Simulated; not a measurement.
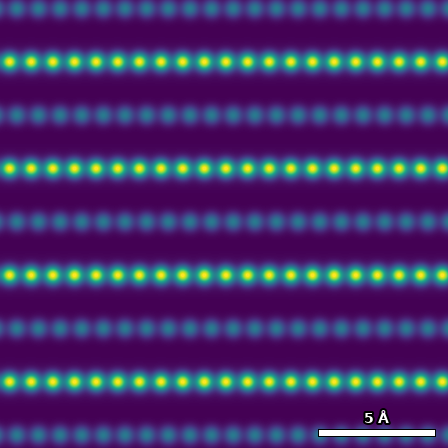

Dark-field STEM-like image of a crystal. Simulation: incoherent imaging, intensity Z^1.7 per atom, probe width 0.62 Å, thin sample. The probe carries 15 % of its weight in a tail 2.5 times as wide.

> Give the net of the columns and its spacings.

The pattern repeats on a rectangular net of 0.9 × 4.6 Å.

> Which plane group does this projection have?

pm: parallel mirror lines, no rotation.

> How many columns does the smallest repeating cell hold, and how many levels of brightness?

2 columns in the primitive cell of 4.4 Å², with 2 levels of brightness (about 100, 40 % of the brightest, counted from the darkest point).

The crystal is TiAl (P-6m2, No. 187) seen along [310]. Structure: the geometry relaxed with DFT PBE, scalar-relativistic, plane waves, PAW.

The PBE cell relaxation behind this (2 atoms in its input) took 18 s of wall time on one thread (processor not recorded). The program was a development build.
